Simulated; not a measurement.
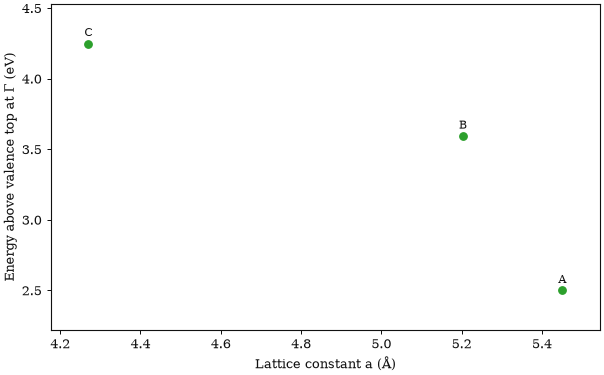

Lowest conduction level at Γ, counted from the valence-band top at Γ, for three rocksalt crystals against the lattice constant, each in its database cell. All by LAPW with PBEsol, without spin-orbit coupling, no moments; potentials: all-electron LAPW.

Q: Which letter is which compound? They are MgO, MgS and MgSe.

A: A is MgSe; B is MgS; C is MgO.

Q: How does the value at Γ change from O to Se?

A: MgO 4.25, MgS 3.59 and MgSe 2.50 eV: it falls at each step to the heavier element.

```
compound  a (Å)    k mesh  Γ (eV)  smallest gap found (eV)
     MgO  4.270  10×10×10    4.25                     4.25
     MgS  5.203  10×10×10    3.59                     2.70
    MgSe  5.451     8×8×8    2.50                     1.77
```

LDA, GGA and most meta-GGA functionals understate gaps. MgSe: spin-orbit coupling is left out, which matters for Se. In MgS and MgSe the smallest gap lies off the points plotted.

Run times: 3 timed runs behind this (inputs of 2 atoms) took 2.4 to 8.8 s of wall time each, on one thread of Arm Neoverse V2 or Intel Xeon 6975P-C (Granite Rapids), where recorded. For example: PBEsol single point, 2.4 s. Some hosts were shared with other jobs. The program was a development build.
